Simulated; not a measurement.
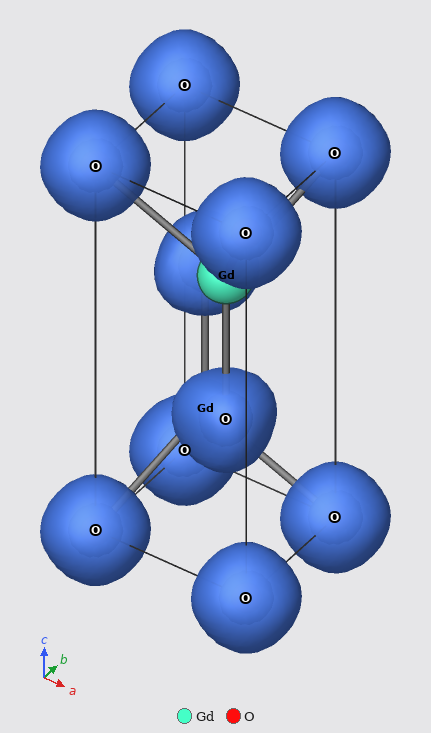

*Gd2O3. Isosurface of the electron localisation function at 0.75 (blue), seen at an oblique angle. Core shells and regions of very low density are left out. Sticks mark near contacts.*

Space group P-3m1; a structure taken from a database or generated by program, which may or may not match a known phase; changed on purpose from its base cell (volume × 1.03, shape and atoms relaxed); computed pressure about −4 GPa in this cell; spin-polarised.

Method: DFT PBE, scalar-relativistic, plane waves, PAW.

Q: Where are the electrons localised?

A: The ELF exceeds this value in three regions wrapped around O (the valence shell of each), counted in one cell of 5 atoms. Regions shared between cells count once.

Values along some short contacts:
Gd–O (2.27 Å): the ELF peaks at about 0.80 in the valence shell of O, 0.6 Å from its nucleus, and drops to about 0.15 between the two atoms (no localised pair shows between them). Gd–O (2.39 Å): the ELF peaks at about 0.85 in the valence shell of O, 0.6 Å from its nucleus, and drops to about 0.15 between the two atoms; no shared electron pair shows on this line.

Time and hardware: the PBE fixed-volume relaxation behind this (5 atoms in its input) took 18 s of wall time on one thread of AMD EPYC 9R45 (Zen 5), with a peak memory of 0.49 GiB. Launch command: `dft run input.yaml --threads 1 --pin off --max-ram 2560MiB --backend cpu --events-out ev --progress --plain --runs-dir out`. The host was shared, and the program was a development build.
